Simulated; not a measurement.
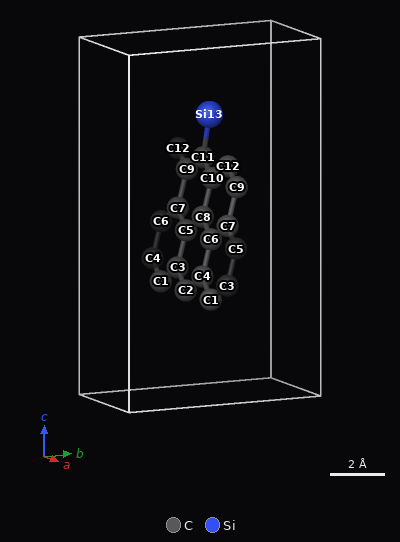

*The input geometry (ball-and-stick view of the cell of the calculation, with the vacuum cut short, seen slightly off an axis; neighbours outside the cell are drawn fainter; atoms are numbered from 1 in the order of the input). An atom can appear more than once, as a periodic image.*

Run report: SiC₁₂, geometry relaxation (part 1 of 2)

The run: geometry relaxation of SiC₁₂ (slab, 13 atoms in the cell). Method and program: DFT PBE, scalar-relativistic, plane waves, PAW, PAW set soft_1, no spin polarisation.

The structure derives from a Materials Project entry. The input holds or restrains some coordinates. Figures and captions count atoms from 1; the log counts them from 0 in places.

**Log**
```
Engine: dft, aarch64-unknown-linux-gnu
Pseudopotentials: kind: paw
Pseudopotential: C, paw, valence charge 4, recommended cutoff 420 eV (normal), [file]
Pseudopotential: Si, paw, valence charge 4, recommended cutoff 420 eV (normal), [file]
Functional definition: PBE
  parameter kappa = 0.804
  parameter beta = 0.06672455060314922
  exchange = pbe_x(kappa = kappa, mu = beta*pi^2/3)
  correlation = pbe_c(beta = beta)
Crystal: 13 atoms, lattice volume = 879.360 Å³
Basis set: ecut = 420 eV, 17169 PW (Γ), exchange–correlation on 72×120×288 points (8 copies of the dense FFT grid, shifted against one another)
Bands: 39, of which v1, the nominal top of the filled ones, is band 26 counted from 1 (25 counted from 0)
Symmetry: 1 space group operations
Space group: P1 (ITA 1), of the structure as read, at distance tolerance 9.6e-5 Å
k-points: 10 of 18 (time reversal used)
Non-local potential: C, projectors of the file, l = 0: 2, l = 1: 2, l = 2: 1
Non-local potential: Si, projectors of the file, l = 0: 2, l = 1: 2, l = 2: 1
PAW form: soft (Blöchl's): semilocal exchange-correlation on the pseudo side does not see the compensation charge
PAW one-centre angular grid: C, 110 points (default); XC on 64 Gauss nodes
PAW one-centre angular grid: Si, 110 points (default); XC on 64 Gauss nodes
Initial density: superposition of atomic densities (neutral atoms: chi_scale 0, normalization atom)
Initial wavefunctions: pseudopotential atomic-orbital guess
Functional: x = pbe(κ = 0.804, μ = 0.2195149727645171), c = pbe(β = 0.06672455060314922)
SCF iter   1: F=—  HF=-3645.256452 eV  |F-HF|=—  |Δ(HF+E_count)|=         —  Δρ=5.22e-2  dr2=5.64e1  ethr=3.10e-3  p=0.000 e·Å  D=1.42e-7 V/Å  ΔV_dip=-0.00 eV  dr2_dipole=1.27e1  V_vac-E_F(+/−)=8.26/8.26 eV  ⟨swp⟩=10.4  Hψ=2419  notcnv=0  defer=26
efield: sawtooth ramp at fractional position 0.8372 (placed from the atoms, in the widest stretch of the axis that holds none; the zero of the levels goes with the place), width 0.0400; the density the first Hamiltonian is built on has a dipole p = 0.000 e·Å; the dipole correction subtracts the counter field D = 1.42e-7 V/Å, which shifts the + side's vacuum level by -0.00 eV against the − side's; the planar-averaged density in the ramp window peaks in size at 2.5e-7 e/Å³
preconditioner: auto → Resta (q_TF=auto, 1.703 Å⁻¹)  ε∞=1.5  [insulator: Δε(μ)=0.402 eV  Ē_g=12.456 eV  σ=0.100 eV  W_gap=1.00  n_scr=76 (ndim 8)  ℏωp=8.5 eV  f_vac=0.731  D(μ)=0.10/eV (n_scr^D=0)  ε∞_Penn≈1.5  vacuum switching on, ρ_ref=1.1e-2 e/Å³]
SCF iter   2: F=—  HF=-3770.284219 eV  |F-HF|=—  |Δ(HF+E_count)|=    1.25e2  Δρ=1.20e-1  dr2=2.29e3  ethr=3.10e-3  p=4.973 e·Å  D=1.02e0 V/Å  ΔV_dip=-20.76 eV  dr2_dipole=1.57e3  V_vac-E_F(+/−)=-3.28/17.49 eV  ⟨swp⟩=24.4  Hψ=6812  notcnv=0  defer=72  recentre
preconditioner: auto → LDOS  [metal: Δε(μ)=0.008 eV  Ē_g=10.048 eV  σ=0.100 eV  W_gap=0.04  n_scr=76 (ndim 8)  ℏωp=8.9 eV  f_vac=0.749  D(μ)=9.72/eV (n_scr^D=30)  β→1.0]
SCF iter   3: F=—  HF=-3641.721202 eV  |F-HF|=—  |Δ(HF+E_count)|=    1.29e2  Δρ=3.98e-2  dr2=2.37e1  ethr=3.10e-3  p=0.077 e·Å  D=1.59e-2 V/Å  ΔV_dip=-0.32 eV  dr2_dipole=2.65e0  V_vac-E_F(+/−)=7.93/8.25 eV  ⟨swp⟩=11.2  Hψ=3294  notcnv=0  defer=68
SCF iter   4: F=—  HF=-3638.178250 eV  |F-HF|=—  |Δ(HF+E_count)|=    3.54e0  Δρ=2.85e-2  dr2=1.16e1  ethr=3.10e-3  p=0.665 e·Å  D=1.37e-1 V/Å  ΔV_dip=-2.78 eV  dr2_dipole=1.79e-1  V_vac-E_F(+/−)=4.88/7.64 eV  ⟨swp⟩=4.9  Hψ=831  notcnv=0  defer=69
SCF iter   5: F=—  HF=-3637.943541 eV  |F-HF|=—  |Δ(HF+E_count)|=   2.35e-1  Δρ=2.63e-2  dr2=1.72e1  ethr=3.10e-3  p=0.842 e·Å  D=1.73e-1 V/Å  ΔV_dip=-3.52 eV  dr2_dipole=1.05e0  V_vac-E_F(+/−)=3.40/6.91 eV  ⟨swp⟩=6.4  Hψ=1164  notcnv=0  defer=75
SCF iter   6: F=—  HF=-3635.611554 eV  |F-HF|=—  |Δ(HF+E_count)|=    2.33e0  Δρ=9.33e-3  dr2=1.83e0  ethr=3.10e-3  p=1.300 e·Å  D=2.67e-1 V/Å  ΔV_dip=-5.43 eV  dr2_dipole=4.13e-2  V_vac-E_F(+/−)=1.10/6.50 eV  ⟨swp⟩=6.6  Hψ=957  notcnv=0  defer=56
SCF iter   7: F=—  HF=-3635.411025 eV  |F-HF|=—  |Δ(HF+E_count)|=   2.01e-1  Δρ=6.09e-3  dr2=1.09e0  ethr=3.10e-3  p=1.048 e·Å  D=2.16e-1 V/Å  ΔV_dip=-4.37 eV  dr2_dipole=5.05e-3  V_vac-E_F(+/−)=1.90/6.25 eV  ⟨swp⟩=3.6  Hψ=541  notcnv=0  defer=60
SCF iter   8: F=—  HF=-3635.245452 eV  |F-HF|=—  |Δ(HF+E_count)|=   1.66e-1  Δρ=2.82e-3  dr2=3.66e-1  ethr=2.09e-3  p=0.297 e·Å  D=6.12e-2 V/Å  ΔV_dip=-1.24 eV  dr2_dipole=8.81e-2  V_vac-E_F(+/−)=4.85/6.09 eV  ⟨swp⟩=3.0  Hψ=849  notcnv=0  defer=75
SCF iter   9: F=—  HF=-3635.269026 eV  |F-HF|=—  |Δ(HF+E_count)|=   2.36e-2  Δρ=4.36e-3  dr2=5.59e-1  ethr=7.03e-4  p=-0.003 e·Å  D=-6.22e-4 V/Å  ΔV_dip=0.01 eV  dr2_dipole=5.45e-4  V_vac-E_F(+/−)=6.12/6.12 eV  ⟨swp⟩=2.2  Hψ=441  notcnv=0  defer=75
SCF iter  10: F=—  HF=-3635.196744 eV  |F-HF|=—  |Δ(HF+E_count)|=   7.23e-2  Δρ=1.59e-3  dr2=5.89e-2  ethr=7.03e-4  p=0.329 e·Å  D=6.76e-2 V/Å  ΔV_dip=-1.37 eV  dr2_dipole=6.95e-7  V_vac-E_F(+/−)=4.74/6.11 eV  ⟨swp⟩=2.2  Hψ=419  notcnv=0  defer=75
SCF iter  11: F=—  HF=-3635.189386 eV  |F-HF|=—  |Δ(HF+E_count)|=   7.36e-3  Δρ=8.53e-4  dr2=7.97e-3  ethr=1.13e-4  p=0.343 e·Å  D=7.05e-2 V/Å  ΔV_dip=-1.43 eV  dr2_dipole=9.06e-5  V_vac-E_F(+/−)=4.63/6.06 eV  ⟨swp⟩=2.0  Hψ=591  notcnv=0  defer=75
SCF iter  12: F=—  HF=-3635.188309 eV  |F-HF|=—  |Δ(HF+E_count)|=   1.08e-3  Δρ=3.67e-4  dr2=1.99e-3  ethr=1.53e-5  p=0.337 e·Å  D=6.94e-2 V/Å  ΔV_dip=-1.41 eV  dr2_dipole=1.17e-5  V_vac-E_F(+/−)=4.64/6.05 eV  ⟨swp⟩=2.0  Hψ=514  notcnv=0  defer=75
SCF iter  13: F=—  HF=-3635.188264 eV  |F-HF|=—  |Δ(HF+E_count)|=   4.56e-5  Δρ=2.04e-4  dr2=6.90e-4  ethr=3.83e-6  p=0.332 e·Å  D=6.84e-2 V/Å  ΔV_dip=-1.39 eV  dr2_dipole=3.61e-5  V_vac-E_F(+/−)=4.66/6.05 eV  ⟨swp⟩=2.7  Hψ=507  notcnv=0  defer=75
SCF iter  14: F=—  HF=-3635.188274 eV  |F-HF|=—  |Δ(HF+E_count)|=   1.02e-5  Δρ=6.43e-5  dr2=6.02e-5  ethr=1.33e-6  p=0.333 e·Å  D=6.85e-2 V/Å  ΔV_dip=-1.39 eV  dr2_dipole=5.28e-7  V_vac-E_F(+/−)=4.66/6.05 eV  ⟨swp⟩=1.0  Hψ=315  notcnv=0  defer=75
SCF iter  15: F=—  HF=-3635.188283 eV  |F-HF|=—  |Δ(HF+E_count)|=   9.66e-6  Δρ=2.82e-5  dr2=2.92e-5  ethr=1.16e-7  p=0.334 e·Å  D=6.88e-2 V/Å  ΔV_dip=-1.40 eV  dr2_dipole=1.02e-5  V_vac-E_F(+/−)=4.66/6.06 eV  ⟨swp⟩=2.2  Hψ=507  notcnv=0  defer=75
SCF iter  16: F=-3635.188285 eV  HF=-3635.188285 eV  |F-HF|=1.84e-7  |Δ(HF+E_count)|=   1.48e-6  Δρ=9.28e-6  dr2=9.95e-7  ethr=3.00e-8  p=0.335 e·Å  D=6.89e-2 V/Å  ΔV_dip=-1.40 eV  dr2_dipole=1.89e-7  V_vac-E_F(+/−)=4.66/6.06 eV  ⟨swp⟩=33.6  Hψ=5388  notcnv=0
SCF 1 converged in 16 iterations: F = -3635.188285 eV  dr2 = 9.95e-7
  greatest PAW one-centre occupation: 0.728 electrons in one spin orbital (limit 2), on the Si atom at site 12 (counted from 0), in its partial waves of l = 0
relax step   1: F+E_penalty+E_count = -3635.18828513 eV  Δ(F+E_penalty+E_count) = +0.000e0 eV  max|allowed force component| = 1.986e-2 eV/Å  Δτ_max = 0.0000 Å  (16 SCF iters, dr2 threshold 1.56e-5 eV, accepted)
Initial density: handed on by an earlier stage of this run
Initial wavefunctions: those handed on with the density
iter 1 solved again at ethr=1.84e-9 eV; its pass at ethr=3.10e-3 eV (dr2=9.55e-7 eV) is discarded
SCF iter   1: F=—  HF=-3635.188249 eV  |F-HF|=—  |Δ(HF+E_count)|=         —  Δρ=9.34e-6  dr2=9.52e-7  ethr=1.84e-9  p=0.335 e·Å  D=6.89e-2 V/Å  ΔV_dip=-1.40 eV  dr2_dipole=1.54e-7  V_vac-E_F(+/−)=4.66/6.06 eV  ⟨swp⟩=1.0  Hψ=1020  notcnv=0
efield: sawtooth ramp at fractional position 0.8372 (handed on by an earlier solve), width 0.0400; the density the first Hamiltonian is built on has a dipole p = 0.335 e·Å; the dipole correction subtracts the counter field D = 6.89e-2 V/Å, which shifts the + side's vacuum level by -1.40 eV against the − side's; the planar-averaged density in the ramp window peaks in size at 4.2e-7 e/Å³
preconditioner: auto → LDOS  [insulator: Δε(μ)=0.141 eV  Ē_g=11.420 eV  σ=0.100 eV  W_gap=0.63  n_scr=76 (ndim 8)  ℏωp=8.9 eV  f_vac=0.760  D(μ)=8.01/eV (n_scr^D=22)  ε∞_Penn≈1.6  β→1.0]
SCF iter   2: F=—  HF=-3635.188285 eV  |F-HF|=—  |Δ(HF+E_count)|=   3.66e-5  Δρ=7.41e-6  dr2=8.75e-7  ethr=1.83e-9  p=0.335 e·Å  D=6.90e-2 V/Å  ΔV_dip=-1.40 eV  dr2_dipole=9.76e-8  V_vac-E_F(+/−)=4.66/6.06 eV  ⟨swp⟩=2.0  Hψ=564  notcnv=0
SCF iter   3: F=—  HF=-3635.188286 eV  |F-HF|=—  |Δ(HF+E_count)|=   1.11e-7  Δρ=3.26e-6  dr2=1.32e-7  ethr=1.68e-9  p=0.335 e·Å  D=6.90e-2 V/Å  ΔV_dip=-1.40 eV  dr2_dipole=2.69e-10  V_vac-E_F(+/−)=4.66/6.06 eV  ⟨swp⟩=2.3  Hψ=505  notcnv=0
SCF iter   4: F=-3635.188286 eV  HF=-3635.188286 eV  |F-HF|=6.16e-8  |Δ(HF+E_count)|=   1.23e-7  Δρ=1.51e-6  dr2=2.91e-8  ethr=1.92e-10  p=0.335 e·Å  D=6.90e-2 V/Å  ΔV_dip=-1.40 eV  dr2_dipole=7.09e-10  V_vac-E_F(+/−)=4.66/6.06 eV  ⟨swp⟩=15.3  Hψ=2923  notcnv=0
SCF 2 converged in 4 iterations: F = -3635.188286 eV  dr2 = 2.91e-8
relax step   2: F+E_penalty+E_count = -3635.18828571 eV  Δ(F+E_penalty+E_count) = -5.835e-7 eV  max|allowed force component| = 1.995e-2 eV/Å  Δτ_max = 0.0000 Å  (4 SCF iters, accepted)
```

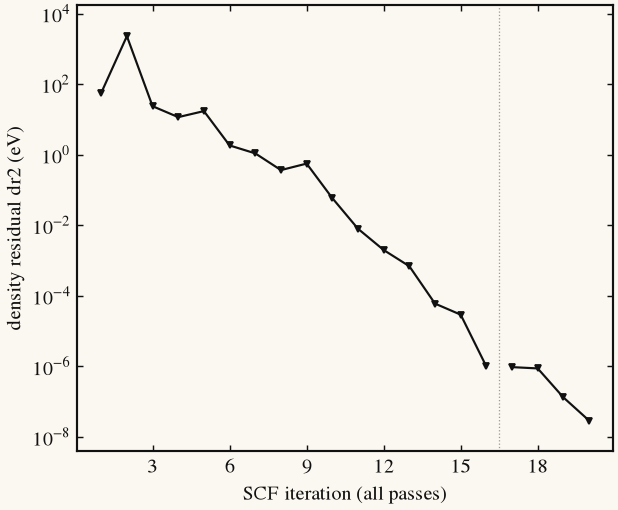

*Convergence of the self-consistent field: density residual dr2 against the SCF iteration. The dotted lines part the SCF passes of the relaxation: geometry steps, rejected trials and re-solves on a re-selected basis.*

The passes take 16 and 4 iterations.

```
WARN: The output density's exchange-correlation potential varies sharply where the density is thin. Do not read a vacuum level from v_tot or v_xc, or from such a field of the output density. On a cell that repeats whose density bears no net charge and no dipole along the vacuum's axis use v_es (v_loc + v_h of the components); under efield.dipole_correction with no amplitude use v_es + v_field, which holds any external_charges[].barrier, or the levels of the report's work_function block, which leave it out; under a non-zero efield.amplitude the vacuum is tilted and has no level; on a cell that repeats and bears such a dipole with no correction it is tilted too, and efield.dipole_correction with no amplitude gives each side of its ramp a level where efield: is served; in a cell that repeats whose density bears a net charge (total_charge, or a fill off its count) it is curved and has none; of a slab under crystal.periodic whose density bears no net charge use v_es, which has a level on each side, short of where the two are joined; of another it falls or rises all the way out and has none; of a slab beside external_charges read slab_vacuum_level instead, which it has where they leave it neutral. The grid or the basis barely resolves most such structure, and the values can differ between equally converged runs; as a rule a tighter scf.convergence.dr2_threshold does not remove it. Where the density itself ripples (under the LDA too) a higher basis.ecutwfc lessens it. The files hold the spikes' plane waves up to the density's cutoff. Files: v_tot_of_output_density and the like, and their columns of v_z.tsv (output.write_potential); v_xc_of_output_density and the like, and their columns of v_comp_z.tsv (output.write_potential_components). Measured: with its Gaussian average of σ = 0.25 Å subtracted twice, the exchange-correlation potential is over 0.1 eV at 4112 of the grid points where the equally averaged density (valence and model cores) is under 1e-3 e/Å³, and 0.889 eV at the most among them, at an averaged density of 1.9e-5 e/Å³. The input density's (outcome.potential() and, of a run that writes arrays, v_tot and v_xc) is over 0.1 eV, so measured, at 4069 points of its own thin density, 0.920 eV at the most. See output.write_potential in the manual, Limitations
SCF converged after 4 iterations
Free energy (F): -3635.188286 eV
Harris-Foulkes:  -3635.188286 eV  (|F-HF|=6.16e-8)
Internal energy: -3635.148237 eV  (E = F + TS)
E sigma→0 (E₀):  -3635.168261 eV
Entropy (-TS):   -0.040049 eV (-3.081 meV/atom)
Fermi energy:    -3.550742 eV
Dipole field:    D = 0.068971 V/Å  (p = 0.335175 e·Å, saw-weighted, corrected)
Work function:   Φ+ = 4.6618 eV   Φ− = 6.0613 eV
Levels:          The Fermi level and band energies are counted from a zero that moves with the ramp; work functions are not
--- Per-component energies (eV) ---
  E_band       = -589.660148
  E_kinetic    = 1080.884906
  E_local      = -14635.777087  (includes V_loc(G=0)·N_el)
  E_nonlocal   = 308.552101
  E_hartree    = 6738.593487
  E_xc         = -611.286255
  E_vxc        = -729.522762  (∫ρ·V_xc dr)
  E_paw        = -1710.203679  (= ΣΔE_a)
  E_vpaw       = -92.870392  (= ΣTr[D̂ρ^β])
  E_aug_tail   = 0.000238  (compensation charges beyond the density's cutoff)
  E_efield     = 0.011559  (sawtooth field / dipole correction)
  E_vefield    = 1.888498  (∫n·V_field dr)
  E_ewald      = 5194.076493
  E_smearing   = -0.040049  (= −TS)
  E_closure    = 0.000000  (closes the sum)
  Σ components = -3635.188286   (vs F -3635.188286, Δ=0.00e0)
```

A run of the PBE relaxation behind this (13 atoms in its input) needed 29 s on 4 threads of Arm Neoverse V1, with a peak memory of 1.2 GiB. Launch command: `dft run input.yaml --threads 4 --pin off --max-ram 12288MiB --backend cpu --events-out ev --progress --plain --runs-dir out`. The host was shared, and the program was a development build.
